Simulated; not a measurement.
Consider CuF2.

Input file:

```
crystal:
  lattice:
    - [6.64, 0.0, 0.0]
    - [0.0, 4.54, 0.0]
    - [-2.7868682953, 0.0, 4.5589330534]
  atoms:
    - { symbol: Cu, position: [0.0, 0.0, 0.0], spin: 1.0 }
    - { symbol: Cu, position: [0.5, 0.0, 0.0], spin: -1.0 }
    - { symbol: Cu, position: [0.0, 0.5, 0.5], spin: -1.0 }
    - { symbol: Cu, position: [0.5, 0.5, 0.5], spin: 1.0 }
    - { symbol: F, position: [0.128, 0.3, 0.3] }
    - { symbol: F, position: [0.628, 0.3, 0.3] }
    - { symbol: F, position: [0.372, 0.8, 0.2] }
    - { symbol: F, position: [0.872, 0.8, 0.2] }
    - { symbol: F, position: [0.372, 0.7, 0.7] }
    - { symbol: F, position: [0.872, 0.7, 0.7] }
    - { symbol: F, position: [0.128, 0.2, 0.8] }
    - { symbol: F, position: [0.628, 0.2, 0.8] }
magnetization:
  spin_polarized: true
scf:
  occupations: { method: gaussian, width: 0.02 }
output:
  forces: true
  stress: true
  populations: true
  write_density: true
  write_potential: true
  elf: true
  volumetric_format: npy
hamiltonian:
  hubbard: { sites: [{ species: Cu, l: d, u_eff: 4.0 }] }
  xc: pbesol
kpoints:
  mp_grid: { grid: [4, 6, 5] }
```

Launched as:

```sh
dft run input.yaml --threads 4 --pin off --max-ram 12288MiB --backend cpu --events-out ev --progress --plain --runs-dir out
```

Below, planes, directions and counts refer to the conventional cell (a = 5.34 Å, b = 4.54 Å, c = 5.97 Å, α = 90.00°, β = 108.36°, γ = 90.00°).

Space group P2₁/c; Hubbard U of 4 eV on Cu d only; spin-polarised.

Level of theory: DFT PBEsol+U, scalar-relativistic, plane waves, PAW.

> What will maps of the valence pseudo-density, electron localisation function and spin density show?

Cu–F (1.91 Å): ρ at the midpoint is about 0.62 e/Å³; the ELF peaks at about 0.80 in the valence shell of F, 0.6 Å from its nucleus, and is about 0.15 at the midpoint; no shared electron pair shows on this line.
The largest spin moments sit on Cu: +0.7 μB (×2) and −0.7 μB (×2) in one cell of 12 atoms: antiferromagnetic in this solution, which needn't be the ground state, with every nearest magnetic neighbour opposed. The cell of the calculation (12 atoms) carries 0.0 μB of net spin moment.

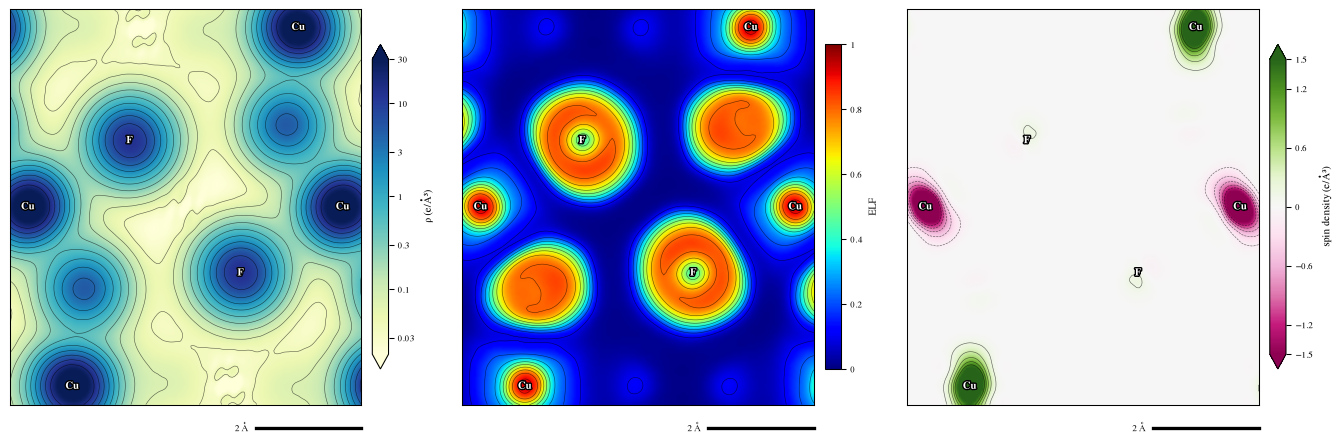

Computed valence pseudo-density, electron localisation function and spin density on the (11̄0) plane of the conventional cell, in this order. Atoms just off the plane (F, 0.4 Å away) can leave unmarked features too.

Time and hardware: the PBEsol+U single point behind this (12 atoms in its input) took 39 s of wall time on 4 threads of Arm Neoverse V1, with a peak memory of 1.2 GiB. The host was shared, so the time is rough. The program was a development build.
